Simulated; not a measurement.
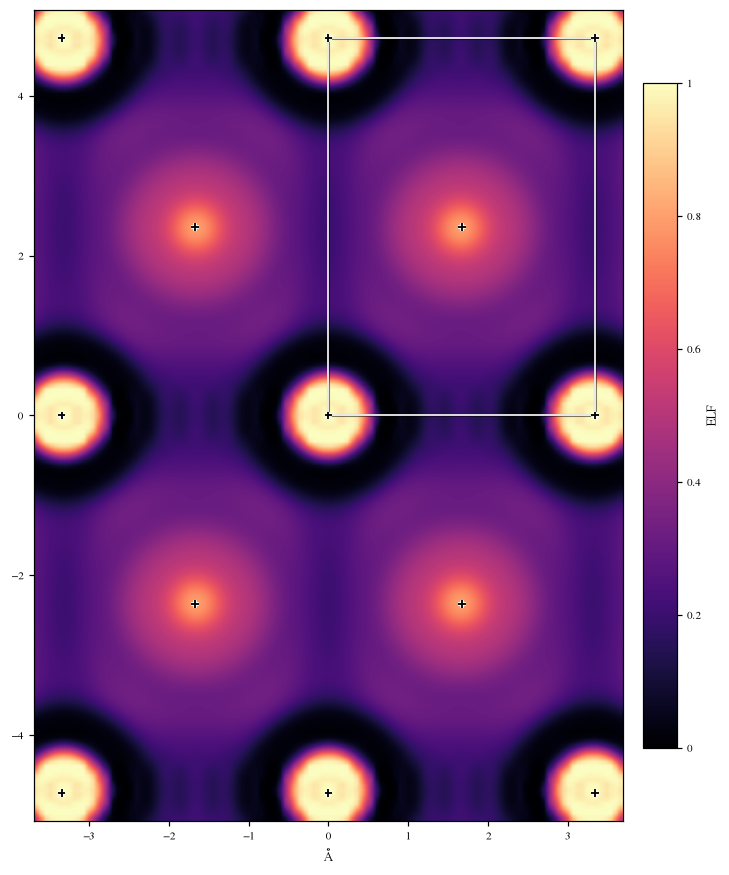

The electron localisation function on a plane through atoms (crosses mark nuclei in the plane).

All numbers below come from DFT PBE, spin-orbit coupling, plane waves, PAW.

Candidates:
A. W (slab), a = 3.18 Å, b = 3.18 Å, c = 24.55 Å, α = 90.00°, β = 90.00°, γ = 90.00°. 
B. LiHg, a = 3.34 Å, b = 3.34 Å, c = 3.34 Å, α = 90.00°, β = 90.00°, γ = 90.00°. Space group Pm-3m.

**Which candidate gave the map?**

Candidate B: LiHg on the (011̄) plane of the conventional cell, which holds Li and Hg. Li–Hg (2.89 Å): the ELF is about 0.35 at the midpoint.

Time and hardware: of two timed runs behind this (PBE single point with spin-orbit coupling), the shorter took 8 s of wall time and the longer 9.5 min, on 2 threads of Arm Neoverse V1. Shared hosts; development build.
